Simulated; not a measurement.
# Run report: Ge, geometry relaxation (part 2 of 2)

Continued. System: Ge (slab, 8 atoms in the cell). Method: DFT PBEsol, scalar-relativistic, plane waves, PAW, no spin polarisation; cutoff 420 eV, 7×5×1 k-mesh, Gaussian smearing of 0.1 eV. The structure derives from an entry of the Crystallography Open Database. The input holds or restrains some coordinates. It belongs to a series of runs on one base structure; here: clean slab, lower half held.

Geometry of the input (Å; fractional positions):
```
4.0134  0.0000  0.0000
0.0000  5.6758  0.0000
0.0000  0.0000  23.0201
Ge 0.5000  0.0000  0.3692
Ge 0.0000  0.2500  0.3692
Ge 0.0000  0.5000  0.4564
Ge 0.5000  0.7500  0.4564
Ge 0.5000  0.0000  0.5436
Ge 0.0000  0.2500  0.5436
Ge 0.0000  0.5000  0.6308
Ge 0.5000  0.7500  0.6308
```

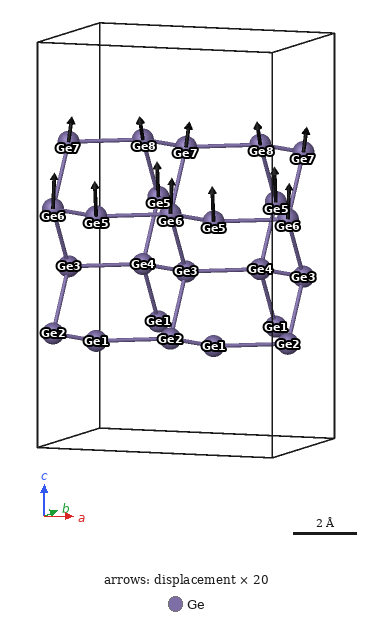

The starting structure with the displacements as black arrows, magnified 20 times (ball-and-stick view of the 2 × 1 repeat of the cell, with the vacuum cut short, seen slightly off an axis). Over 2 geometry steps the energy falls by 13.7 meV per cell of the calculation. Largest force component left free by the constraints: 0.23 eV/Å at the start, 0.0062 eV/Å at the end. The largest moves, 0.059 Å, are those of Ge5 and Ge6. The cell doesn't change. Distances before and after: Ge3–Ge6 2.458 → 2.502 Å, Ge7–Ge8 2.458 → 2.440 Å, Ge5–Ge8 2.458 → 2.448 Å, Ge5–Ge6 2.458 → 2.465 Å. (Atoms are counted from 1 in the order of the input.)

```
SCF converged after 6 iterations
Free energy (F): -34024.270738 eV
Harris-Foulkes:  -34024.270738 eV  (|F-HF|=1.10e-8)
Internal energy: -34024.247782 eV  (E = F + TS)
E sigma→0 (E₀):  -34024.259260 eV
Entropy (-TS):   -0.022956 eV (-2.870 meV/atom)
Fermi energy:    -0.274077 eV
Dipole field:    D = 0.000956 V/Å  (p = 0.002769 e·Å, saw-weighted, corrected)
Work function:   Φ+ = 4.6636 eV   Φ− = 4.6857 eV
Levels:          The Fermi level and band energies are counted from a zero that moves with the ramp; work functions are not
--- Per-component energies (eV) ---
  E_band       = -2137.750954
  E_kinetic    = 885.007660
  E_local      = -102397.242678  (includes V_loc(G=0)·N_el)
  E_nonlocal   = 3350.833476
  E_hartree    = 49510.449366
  E_xc         = -595.468029
  E_vxc        = -511.620118  (∫ρ·V_xc dr)
  E_paw        = -15821.565998  (= ΣΔE_a)
  E_vpaw       = -2485.618961  (= ΣTr[D̂ρ^β])
  E_aug_tail   = 0.002478  (compensation charges beyond the density's cutoff)
  E_efield     = 0.000001  (sawtooth field / dipole correction)
  E_vefield    = -0.002614  (∫n·V_field dr)
  E_ewald      = 31036.392453
  E_core_change = 7.343490  (= ΣΔE_core)
  E_smearing   = -0.022956  (= −TS)
  E_closure    = 0.000000  (closes the sum)
  Σ components = -34024.270738   (vs F -34024.270738, Δ=0.00e0)
--- Forces (eV/Å), atoms counted from 1 ---
  atom   1  Ge     0.00000000     0.12340971     0.04016034
  atom   2  Ge     0.00000000    -0.12340971     0.04016034
  atom   3  Ge     0.00000000    -0.12297464    -0.03929154
  atom   4  Ge     0.00000000     0.12297464    -0.03929154
  atom   5  Ge     0.00000000     0.00319277     0.00035020
  atom   6  Ge     0.00000000    -0.00319277     0.00035020
  atom   7  Ge     0.00000000     0.00616742    -0.00121972
  atom   8  Ge     0.00000000    -0.00616742    -0.00121972
  max |Σ_I F_I| component: 1.42e-6 eV/Å
--- Band table (eV; the first three rows and the last of 12) ---
  k-point 0: bands = ["-24.9000", "-24.8888", "-24.8729", "-24.8688", "-24.8394", "-24.8308", "-24.8122", "-24.8061", "-24.7897", "-24.7679", "-24.7650", "-24.7320", "-24.7110", "-24.7109", "-24.6662", "-24.6648", "-24.6502", "-24.6335", "-24.6264", "-24.6027", "-24.5946", "-24.5790", "-24.5774", "-24.5452", "-24.5432", "-24.5426", "-24.5140", "-24.5093", "-24.5056", "-24.4857", "-24.4729", "-24.4441", "-24.4255", "-24.4203", "-24.4060", "-24.3975", "-24.3941", "-24.3735", "-24.3348", "-24.3049", "-12.2630", "-11.2312", "-9.8612", "-9.0610", "-8.2778", "-6.8962", "-4.5732", "-3.7172", "-3.5347", "-2.6558", "-2.2214", "-1.8205", "-1.8188", "-0.9644", "-0.7854", "-0.1885", "0.4273", "1.0424", "1.1783", "1.6981", "1.9780", "2.2905", "2.3547", "3.0756", "3.7761", "3.9791", "4.3324", "4.3357"]
  k-point 1: bands = ["-24.8964", "-24.8866", "-24.8731", "-24.8691", "-24.8442", "-24.8352", "-24.8099", "-24.7987", "-24.7912", "-24.7743", "-24.7702", "-24.7303", "-24.7122", "-24.7033", "-24.6690", "-24.6598", "-24.6515", "-24.6325", "-24.6289", "-24.6044", "-24.5937", "-24.5812", "-24.5802", "-24.5465", "-24.5434", "-24.5381", "-24.5109", "-24.5091", "-24.5026", "-24.4824", "-24.4747", "-24.4458", "-24.4264", "-24.4218", "-24.4050", "-24.3982", "-24.3954", "-24.3727", "-24.3352", "-24.3052", "-12.1089", "-11.1176", "-9.9964", "-9.9174", "-7.3256", "-6.9406", "-5.1950", "-3.2806", "-3.1079", "-2.9098", "-2.5033", "-1.7268", "-1.2983", "-0.8774", "-0.5938", "-0.5571", "0.4300", "0.4600", "1.2406", "1.7617", "1.7815", "1.8547", "2.7905", "3.5625", "3.7735", "4.0864", "4.2008", "4.2396"]
  k-point 2: bands = ["-24.8866", "-24.8819", "-24.8748", "-24.8745", "-24.8497", "-24.8402", "-24.8034", "-24.7968", "-24.7897", "-24.7867", "-24.7674", "-24.7456", "-24.6933", "-24.6928", "-24.6760", "-24.6703", "-24.6415", "-24.6331", "-24.6310", "-24.6039", "-24.5961", "-24.5856", "-24.5827", "-24.5482", "-24.5440", "-24.5315", "-24.5103", "-24.5030", "-24.4980", "-24.4794", "-24.4757", "-24.4499", "-24.4279", "-24.4238", "-24.4039", "-24.3996", "-24.3974", "-24.3716", "-24.3360", "-24.3059", "-11.6538", "-10.9560", "-10.7407", "-10.3444", "-6.8037", "-6.4817", "-5.5402", "-4.4255", "-2.2648", "-2.0893", "-2.0623", "-1.5176", "-1.3247", "-1.1139", "-0.8016", "-0.5880", "-0.2126", "0.1177", "1.1134", "1.6603", "1.7747", "2.1620", "3.2037", "3.2430", "4.2578", "4.2995", "4.3858", "4.6715"]
  k-point 11: bands = ["-24.8999", "-24.8995", "-24.8779", "-24.8765", "-24.8448", "-24.8417", "-24.7871", "-24.7824", "-24.7686", "-24.7643", "-24.7277", "-24.7191", "-24.7148", "-24.7087", "-24.7011", "-24.6982", "-24.6508", "-24.6460", "-24.6174", "-24.6006", "-24.5956", "-24.5915", "-24.5720", "-24.5610", "-24.5379", "-24.5273", "-24.5054", "-24.5025", "-24.4961", "-24.4861", "-24.4699", "-24.4526", "-24.4443", "-24.4345", "-24.4159", "-24.4062", "-24.3661", "-24.3416", "-24.3391", "-24.3147", "-10.4361", "-10.1034", "-9.4133", "-9.1048", "-7.8126", "-7.5498", "-7.3791", "-7.0614", "-3.7004", "-3.5196", "-3.0437", "-2.8167", "-2.3369", "-1.8925", "-1.2021", "-0.7940", "0.0619", "0.1127", "2.1546", "2.3482", "2.7416", "3.5230", "3.7362", "4.1877", "4.5667", "4.5945", "4.9375", "5.1908"]
--- Relaxed structure (3 steps of the walk, 3 accepted, 0 SCFs on fresh bases) ---
  F+E_penalty+E_count = -34024.27073848 eV   max|allowed force component| = 6.167e-3 eV/Å
  atoms:
    - { symbol: Ge, position: [0.5, 0.0, 0.3692432675] }
    - { symbol: Ge, position: [0.0, 0.25, 0.3692432675] }
    - { symbol: Ge, position: [0.0, 0.5, 0.4564144225000001] }
    - { symbol: Ge, position: [0.5, 0.7500000000000001, 0.4564144225000001] }
    - { symbol: Ge, position: [0.5, -0.0011780446807955352, 0.5461152408734554] }
    - { symbol: Ge, position: [1.4996205080610203e-36, 0.2511780446807956, 0.5461152408734554] }
    - { symbol: Ge, position: [0.0, 0.5027853503005928, 0.6324756535075895] }
    - { symbol: Ge, position: [0.5, 0.7472146496994074, 0.6324756535075895] }
```

### Trajectory as extended XYZ (Å, eV, eV/Å), 3 frames, from step=1 to step=3
```
8
Lattice="4.0134 0.0000 0.0000 0.0000 5.6758 0.0000 0.0000 0.0000 23.0201" Properties=species:S:1:pos:R:3:forces:R:3 step=1 energy=-34024.25706
Ge    2.0067    0.0000    8.5000    0.0000   0.1134   0.0258
Ge    0.0000    1.4189    8.5000    0.0000  -0.1134   0.0258
Ge    0.0000    2.8379   10.5067    0.0000   0.0133  -0.2262
Ge    2.0067    4.2568   10.5067    0.0000  -0.0133  -0.2262
Ge    2.0067    0.0000   12.5134    0.0000   0.0133   0.2262
Ge    0.0000    1.4189   12.5134    0.0000  -0.0133   0.2262
Ge    0.0000    2.8379   14.5201    0.0000   0.1133  -0.0258
Ge    2.0067    4.2568   14.5201    0.0000  -0.1133  -0.0258
8
Lattice="4.0134 0.0000 0.0000 0.0000 5.6758 0.0000 0.0000 0.0000 23.0201" Properties=species:S:1:pos:R:3:forces:R:3 step=2 energy=-34024.26957
Ge    2.0067    0.0000    8.5000    0.0000   0.1234   0.0371
Ge    0.0000    1.4189    8.5000    0.0000  -0.1234   0.0371
Ge    0.0000    2.8379   10.5067    0.0000  -0.0891  -0.0886
Ge    2.0067    4.2568   10.5067    0.0000   0.0891  -0.0886
Ge    2.0067   -0.0073   12.5565    0.0000   0.0213   0.0735
Ge    0.0000    1.4262   12.5565    0.0000  -0.0213   0.0735
Ge    0.0000    2.8491   14.5549    0.0000   0.0275  -0.0219
Ge    2.0067    4.2456   14.5549    0.0000  -0.0275  -0.0219
8
Lattice="4.0134 0.0000 0.0000 0.0000 5.6758 0.0000 0.0000 0.0000 23.0201" Properties=species:S:1:pos:R:3:forces:R:3 step=3 energy=-34024.27074
Ge    2.0067    0.0000    8.5000    0.0000   0.1234   0.0402
Ge    0.0000    1.4189    8.5000    0.0000  -0.1234   0.0402
Ge    0.0000    2.8379   10.5067    0.0000  -0.1230  -0.0393
Ge    2.0067    4.2568   10.5067    0.0000   0.1230  -0.0393
Ge    2.0067   -0.0067   12.5716    0.0000   0.0032   0.0003
Ge    0.0000    1.4256   12.5716    0.0000  -0.0032   0.0003
Ge    0.0000    2.8537   14.5596    0.0000   0.0062  -0.0012
Ge    2.0067    4.2410   14.5596    0.0000  -0.0062  -0.0012
```

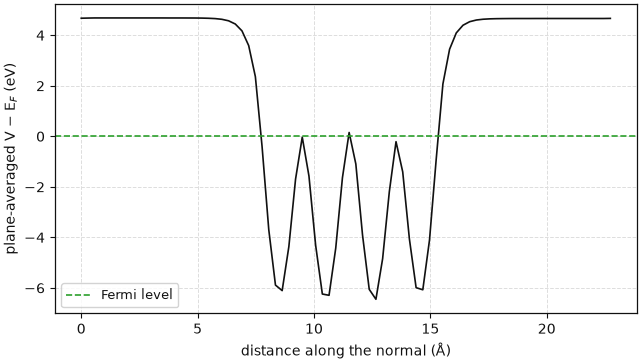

Plane average of the electrostatic potential energy of an electron across the cell, from the Fermi level. The vacuum level lies 4.66 eV above the Fermi level on the upper side and 4.69 eV on the lower.

Time and hardware: a run of the PBEsol relaxation behind this (8 atoms in its input) needed 93 s of wall time on 2 threads of Intel Xeon Platinum 8259CL (Skylake/Cascade Lake), with a peak memory of 0.98 GiB. Launch command: `dft run input.yaml --threads 2 --pin off --max-ram 5120MiB --backend cpu --events-out ev --progress --plain --runs-dir out`. The host was shared with other jobs. The program was a development build.
